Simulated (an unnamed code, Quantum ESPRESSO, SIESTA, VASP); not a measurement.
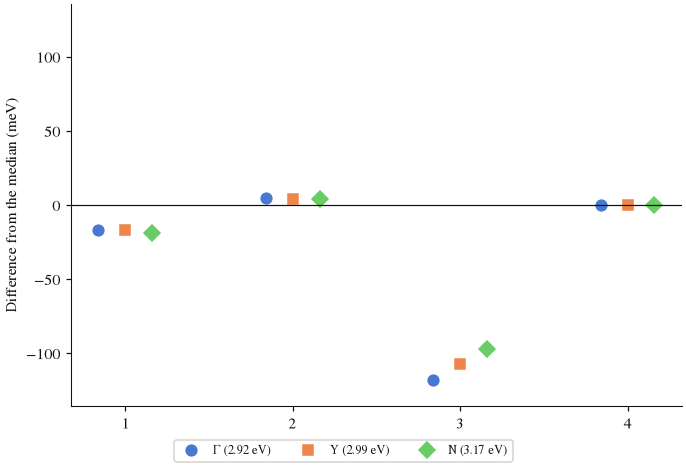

Direct gap at each named k point, for TiO2, space group C2/m, 12 atoms in the primitive cell; a = 6.44 Å, b = 6.44 Å, c = 6.62 Å, α = 106.18°, β = 106.18°, γ = 34.04°. Four programs ran PBE (no spin polarisation, no spin-orbit coupling) on the same cell and 8×8×4 k mesh. The plot shows each result less the median of the plane-wave runs, which the legend gives. In reduced coordinates of the cell that was run, Y is (0.5, 0.5, 1) and N is (0, 0.5, 0.5). The smallest gap over all k points computed is less than these values: 2.75 eV in the unnamed code, from the valence top at (0.25, −0.375, −0.5) in reduced coordinates to the conduction bottom at Γ.

The programs are the unnamed code, Quantum ESPRESSO, SIESTA and VASP. Which number lies farthest out, and which program is it likely to be?

Answer. Number 3, off by −118 meV at Γ; it is SIESTA (local basis). The numbers: 1 VASP; 2 the unnamed code; 3 SIESTA; 4 Quantum ESPRESSO.

The plane-wave programs (unnamed code, VASP and Quantum ESPRESSO) agree within 24 meV at these points. SIESTA departs by up to −118 meV (at Γ).

```
         program         kind  valence electrons  Γ (eV)  Y (eV)  N (eV)
            VASP  plane waves                 96   2.898   2.978   3.151
         unnamed  plane waves                 96   2.920   2.999   3.174
          SIESTA  local basis                 96   2.797   2.888   3.073
Quantum ESPRESSO  plane waves                 96   2.915   2.995   3.170
```

Settings. VASP PAW PBE potentials, release 64 (Ti_sv, O), 520 eV cutoff, Fermi-Dirac smearing of 0.05 eV (VASP 6.6.1). Unnamed-code PAW, 420 eV cutoff, Fermi-Dirac smearing of 0.05 eV (unnamed code). PseudoDojo 0.4 standard (PBE files), Fermi-Dirac smearing of 0.05 eV (SIESTA 5.4.2). SSSP 1.3 efficiency PBE, 748 eV cutoff, Fermi-Dirac smearing of 0.05 eV (Quantum ESPRESSO 7.5).

LDA, GGA and most meta-GGA functionals understate gaps. The usual form of TiO2 is rutile or anatase. SIESTA: the basis of atomic orbitals isn't converged, which shifts gaps and empty levels.

Run times:

- unnamed code: 13 s of wall time on 4 threads of an Arm Neoverse V1, started by `dft run input.yaml --threads 4 --pin off --max-ram 11264MiB --backend cpu --events-out ev --progress --plain --runs-dir out`.
- Quantum ESPRESSO: on 2 cores (one MPI rank each) of an Arm Neoverse V1, started by `OMP_NUM_THREADS=1 mpirun -n 2 pw.x -nk 2 -in pw.in > pw.out`.
- SIESTA: on 1 thread of an Arm Neoverse V2, started by `siesta < TiO2.fdf > TiO2.out 2>&1`.
- VASP: on 1 core of an Intel Xeon Platinum 8488C (Sapphire Rapids), started by `mpirun -np 1 vasp_std > vasp.out`.

Time is that of a single run on a host shared with other jobs, which can slow it. A run may also have computed things that aren't shown. The unnamed code was a development build.
